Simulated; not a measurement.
System: CrAgO2, space group R-3m (No. 166), 4 atoms in the primitive cell; a = 2.985 Å, c = 18.510 Å (hexagonal axes). A Hubbard U on Cr d is varied; the state is ferromagnetic throughout. Computed with an electronic-structure code: PBE, all-electron LAPW, collinear spin, no spin-orbit coupling, 11×11×11 k mesh.

**How will the gap change from U = 0 to 7 eV?**

The gap goes from 0.63 eV at U = 0 eV to 2.00 eV at U = 7 eV. For each eV of U it grows by 0.32 eV at first and by 0.08 eV at the end. The largest site moment rises from 2.66 to 2.83 μB.

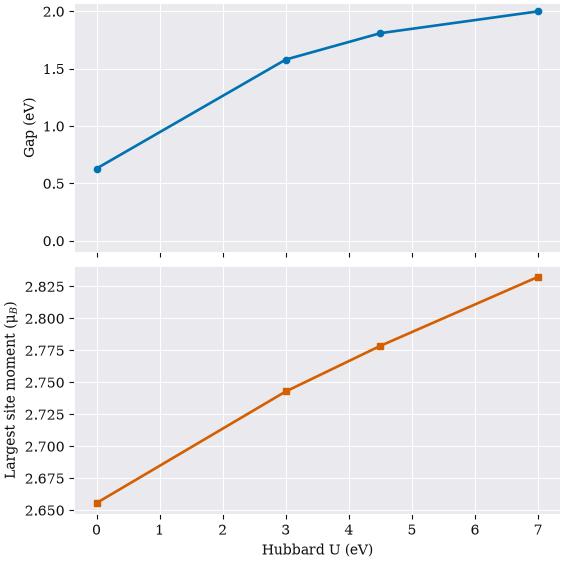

Band gap on the k mesh and largest site moment against U.

```
U (eV)  gap (eV)  moment (μB)
     0      0.63         2.66
     3      1.58         2.74
   4.5      1.81         2.78
     7      2.00         2.83
```

The magnetic state is the one that this start led to; another may lie lower. LDA, GGA and most meta-GGA functionals understate gaps. The size of a U depends on the program's projectors, so values don't carry over to other programs.

Time and hardware: 4 timed runs behind this (inputs of 4 atoms) took 2 to 8.2 min of wall time each, on 2 threads of AMD EPYC 7R43 (Zen 3). The hosts were shared, so the times are rough. The program was a development build.
